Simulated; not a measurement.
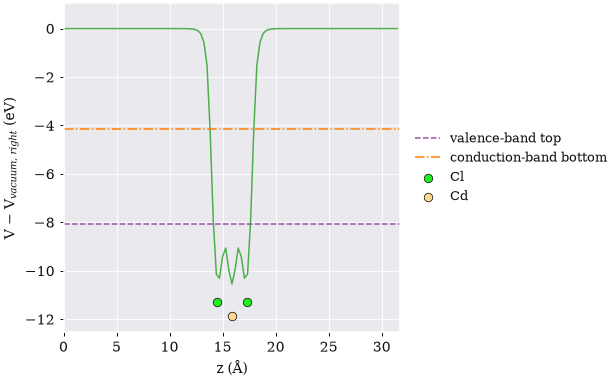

Write a caption with the findings.

Plane-averaged electrostatic potential energy of an electron across the slab; circles at the bottom mark the heights of the atoms (positions after relaxation). System: CdCl2 (slab), 3 atoms in the cell, biaxial strain +0.020, atoms relaxed. Level of theory: DFT PBE+D3(BJ), scalar-relativistic, plane waves, PAW, no spin polarisation, 9×9×1 k mesh.

From the vacuum level at the right face the ionisation potential is 8.06 eV and the electron affinity 4.15 eV; the left face gives the same. The slab's gap, their difference before rounding, is 3.91 eV. The two vacuum levels agree, so the slab has no net dipole along its normal. The outermost atoms are 2.8 Å apart, which leaves 28.9 Å of vacuum in a cell 31.8 Å high.

The PBE+D3(BJ) relaxation behind this (3 atoms in its input) took 51 s of wall time on one thread (processor not recorded). The program was a development build.
